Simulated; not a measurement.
Take the following structure.

```cif
data_structure
_symmetry_space_group_name_H-M 'P 1'
_symmetry_Int_Tables_number 1
_cell_length_a 4.3093
_cell_length_b 4.3093
_cell_length_c 7.8866
_cell_angle_alpha 90.000
_cell_angle_beta 90.000
_cell_angle_gamma 120.000
_cell_volume 126.83
loop_
_atom_site_label
_atom_site_type_symbol
_atom_site_fract_x
_atom_site_fract_y
_atom_site_fract_z
_atom_site_occupancy
Cd1 Cd 0.33333 0.66667 0.01183 1
Cd2 Cd 0.66667 0.33333 0.51183 1
Te1 Te 0.33333 0.66667 0.36317 1
Te2 Te 0.66667 0.33333 0.86317 1
```

**What does this file describe?**

The stoichiometry is CdTe. It is primitive hexagonal, space group P6_3mc (No. 186). Cell content: 2 Cd, 2 Te, that is 2 formula units. The coordination shell of Cd holds four Te in a distorted tetrahedral arrangement at 2.75 to 2.77 Å. Te is coordinated by four Cd in a distorted tetrahedral arrangement at 2.75 to 2.77 Å. The bonds build a three-dimensional framework.

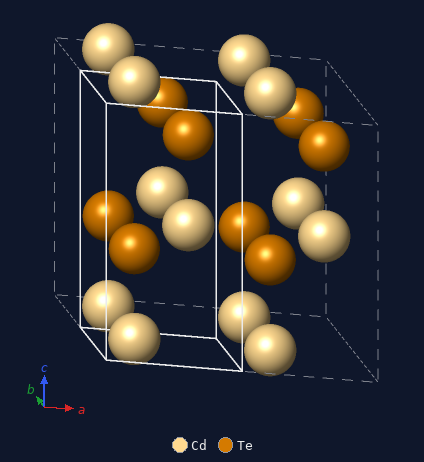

Crystal structure, spheres-only style, seen slightly off an axis. Shown are 2×2×1 repeats of the conventional unit cell, one of them outlined in solid lines.

Its origin is a structure listed in the Materials Project. It was relaxed with DFT PBEsol, scalar-relativistic, plane waves, PAW under a constraint or pressure on the cell, so some stress remains.

Run time: the PBEsol cell relaxation behind this (4 atoms in its input) needed 56 s of wall time on one thread of Arm Neoverse V1, with a peak memory of 0.39 GiB. Command: `dft run input.yaml --threads 1 --pin off --max-ram 2560MiB --backend cpu --events-out ev --progress --plain --runs-dir out`. The host was shared, and the program was a development build.
